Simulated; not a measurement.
Input file:

```
crystal:
  lattice:
    - [4.345, 0.0, 0.0]
    - [-2.1725, 3.7628803794, 0.0]
    - [0.0, 0.0, 3.819]
  atoms:
    - { symbol: La, position: [0.0, 0.0, 0.0] }
    - { symbol: Cu, position: [0.3333333333, 0.6666666667, 0.5] }
    - { symbol: Cu, position: [0.6666666667, 0.3333333333, 0.5] }
basis:
  ecutwfc: 420
kpoints:
  mp_grid: { grid: [12, 12, 12] }
hamiltonian:
  xc: pbesol
scf:
  occupations: { method: gaussian, width: 0.1 }
output:
  forces: true
  stress: true
  eigenvalues: true
  write_density: true
  write_potential: true
  elf: true
  volumetric_format: npy
relax:
  adjacent_minimum: "off"
  f_tol: 0.005
  max_steps: 80
  cell: { stress_tol: 0.05 }
```

Launched as:

```sh
dft run input.yaml --threads 1 --pin off --max-ram 2560MiB --backend cpu --events-out ev --progress --plain --runs-dir out
```

Below, planes, directions and counts refer to the conventional cell (a = 4.26 Å, b = 4.26 Å, c = 3.78 Å, α = 90.00°, β = 90.00°, γ = 120.00°).

The fields are those of the relaxed geometry.

Space group P6/mmm; computed without spin polarisation.

Level of theory: DFT PBEsol, scalar-relativistic, plane waves, PAW.

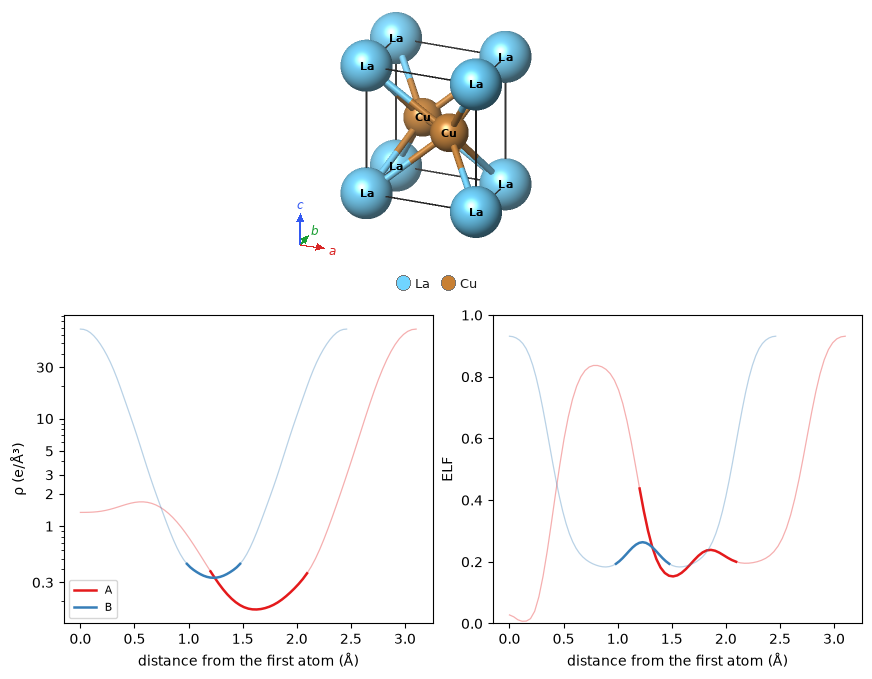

LaCu₂. Valence charge density (pseudo) and electron localisation function along straight lines between neighbouring atoms. Thin, pale parts lie inside the atomic spheres. The structure is drawn too.

In a PAW calculation such maps are meaningful between the atoms, not at the nuclei.

### Which curve belongs to which contact (Cu–Cu and La–Cu)? The first atom named is at distance zero.

Curve A: La–Cu (3.10 Å): the density is about 0.17 e/Å³ at the midpoint; the ELF is about 0.15 at the midpoint: no localised pair shows between them. Curve B: Cu–Cu (2.46 Å): ρ at the midpoint is about 0.33 e/Å³; the ELF is about 0.25 at the midpoint; no shared electron pair shows on this line.

Cost: a run of the PBEsol cell relaxation behind this (3 atoms in its input) needed 68 s (wall time) on one thread of AMD EPYC 7R13 (Zen 3). The host was shared with other jobs. The program was a development build.
